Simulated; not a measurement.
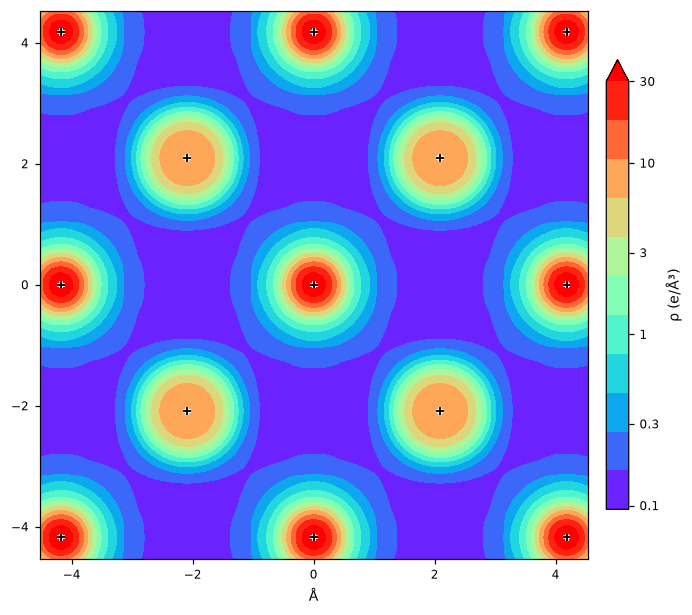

The valence charge density (pseudo) on a plane through atoms (crosses mark nuclei in the plane).

Theory: Kohn-Sham DFT of a periodic cell, PBEsol, built-in PAW.

Candidates:
A. Li$_{3}$Sb, a = 6.67 Å, b = 6.67 Å, c = 6.67 Å, α = 90.00°, β = 90.00°, γ = 90.00°. Space group Fm-3m; a cell that goes back to a database of computed crystals (as listed there, or changed since), not necessarily the ambient phase; computed pressure about −2 GPa in this cell.
B. TiZn$_{3}$, a = 4.18 Å, b = 4.18 Å, c = 4.18 Å, α = 90.00°, β = 90.00°, γ = 90.00°. Space group Pm-3m; a cell that goes back to a database of computed crystals (as listed there, or changed since), not necessarily the ambient phase; computed pressure about −16 GPa in this cell.
C. HgF$_{2}$, a = 5.61 Å, b = 5.61 Å, c = 5.61 Å, α = 90.00°, β = 90.00°, γ = 90.00°. Space group Fm-3m; computed pressure about −4 GPa in this cell.

**Which candidate gave the map?**

Candidate B: TiZn$_{3}$ on the (010) plane of the conventional cell, which holds Zn and Ti. Ti–Zn (2.96 Å): ρ at the midpoint is about 0.16 e/Å³.

Cost: 3 timed runs behind this (PBEsol single point; inputs of 3 to 4 atoms) took 1.8 to 2.3 s of wall time each, on 2 threads of Arm Neoverse N1 or Intel Xeon at 2.7 GHz. The hosts were shared, so the times are rough. The program was a development build.
